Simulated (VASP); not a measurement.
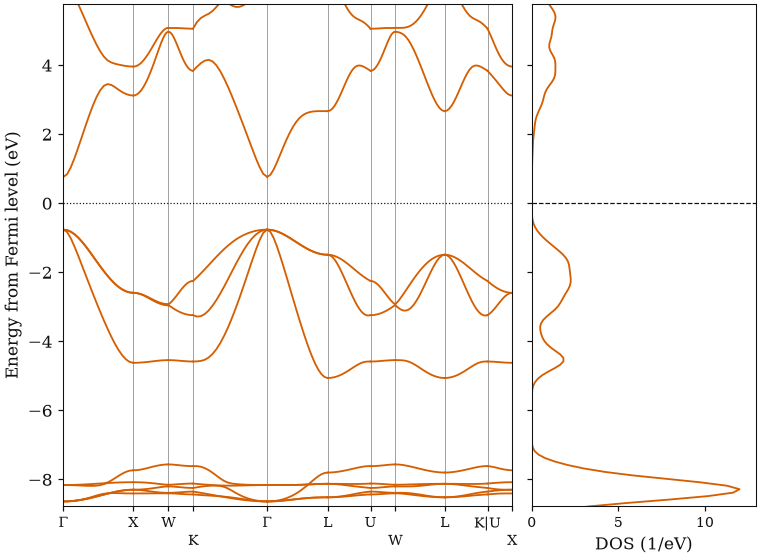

Band structure and density of states. Energies are counted from the Fermi level, put mid-gap where there is a gap. The DOS curve is built from the levels of the k mesh with Gaussians 0.55 eV wide, which also blur the band edges; ripples of that width can come from the mesh.

Which system does the plot belong to?
A. zincblende CdS, space group F-43m (No. 216), 2 atoms in the primitive cell (cubic a = 5.886 Å); r2SCAN
B. simple cubic Se, space group Pm-3m, 1 atom in the cell (cubic a = 2.811 Å); PBE
C. rocksalt MgO, space group Fm-3m, 2 atoms in the primitive cell (cubic a = 4.244 Å); PBE

A. The material is gapped. The gap along this path is 1.53 eV and direct: both edges lie at Γ. Three bands meet at the valence-band top at Γ: it is triply degenerate (spin aside). The top valence band spans 2.2 eV and the lowest conduction band 4.2 eV. A face-centred cubic lattice: the path Γ–X–W–K–Γ–L–U–W–L–K|U–X runs through the special points of its Brillouin zone.

Method: r2SCAN, VASP PAW PBE potentials, release 64 (Cd, S), no spin polarisation, no spin-orbit coupling, 10×10×10 k mesh, 520 eV cutoff, Gaussian smearing of 0.02 eV (VASP 6.6.1).

The PAW data sets were made with another functional. LDA, GGA and most meta-GGA functionals understate gaps. The usual form of CdS is wurtzite, though both occur.

Wall-clock times: PBE band structure (2 runs), 4.7 to 9 s each on 1 to 2 MPI ranks; r2SCAN band structure (2 atoms), 2 min on one MPI rank. They ran on Intel Xeon 6975P-C (Granite Rapids) or Intel Xeon Platinum 8488C (Sapphire Rapids). Launch command of the longest: `mpirun -np 1 vasp_std > vasp.out`. This isn't a like-for-like benchmark. The hosts were shared with other jobs.
